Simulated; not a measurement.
## Electronic structure of TiAl in real space

```xyz
6
Lattice="2.8350 -2.8350 0.0000 0.0000 2.8350 -2.8350 3.9974 3.9974 3.9974" Properties=species:S:1:pos:R:3 pbc="T T T"
Ti    0.0000    0.0000    0.0000
Ti    3.2225    0.3874    0.3875
Ti    3.6100    3.6100    0.7749
Al    1.6113    1.6113   -1.2238
Al    1.9987    1.9987    1.9987
Al    5.2212    2.3861    2.3862
```

Space group R-3m; a cell that goes back to a database of computed crystals (as listed there, or changed since), not necessarily the ambient phase; computed pressure about 6 GPa in this cell; computed without spin polarisation.

Method: DFT PBEsol, scalar-relativistic, plane waves, PAW.

In a PAW calculation such maps are meaningful between the atoms, not at the nuclei.

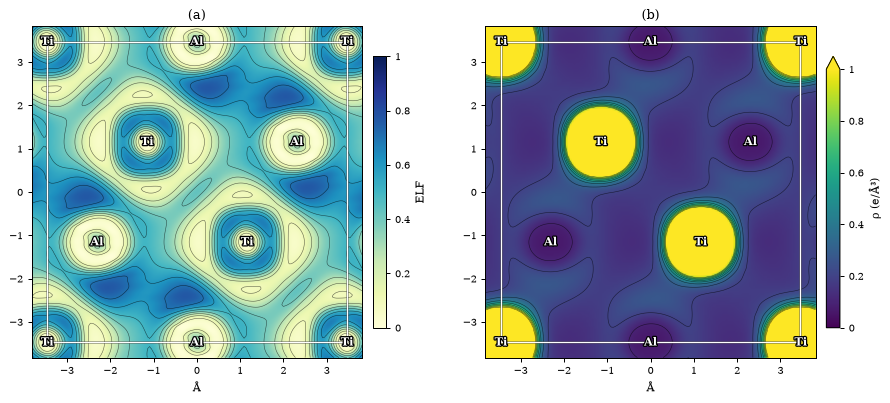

Figure 1. (a) electron localisation function; (b) valence charge density (pseudo) on the (110) plane of the conventional cell.

Describe what can be read from this map.

Atoms in the plane: Ti and Al.
Ti–Al (2.59 Å): the density is about 0.26 e/Å³ at the midpoint; the ELF is about 0.30 at the midpoint.
Between the atoms the lowest density in this plane is 0.13 e/Å³.
The features right at Ti lie inside the PAW spheres, where the map follows smoothed inner orbitals and isn't to be read closely.

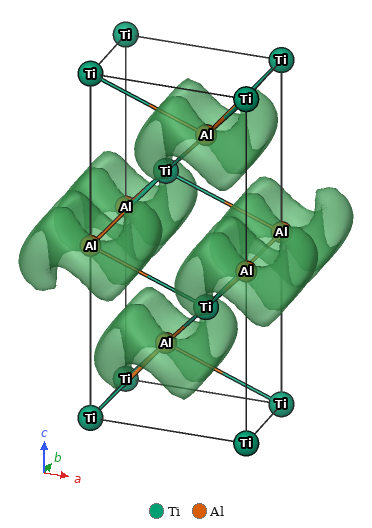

Figure 2. Isosurface of the ELF at 0.65 (green), seen at an oblique angle. Only the valence region is drawn (cores and ρ < 0.01 e/Å³ removed). Sticks mark near contacts.

Describe the localisation domains.

The surface consists of three regions wrapped around Al (the valence shell of each), counted in one cell of 6 atoms. Any copies at cell faces, edges or corners count once.

Does the calculation give a band gap?

It is metallic or semimetallic at this level of theory: no gap opens.

Time and hardware: a run of the PBEsol single point behind this (2 atoms in its input) took 3.6 s of wall time on one thread of AMD EPYC 9R45 (Zen 5), with a peak memory of 0.47 GiB. Command: `dft run input.yaml --threads 1 --pin off --max-ram 2560MiB --backend cpu --events-out ev --progress --plain --runs-dir out`. The host was shared with other jobs. The program was a development build.
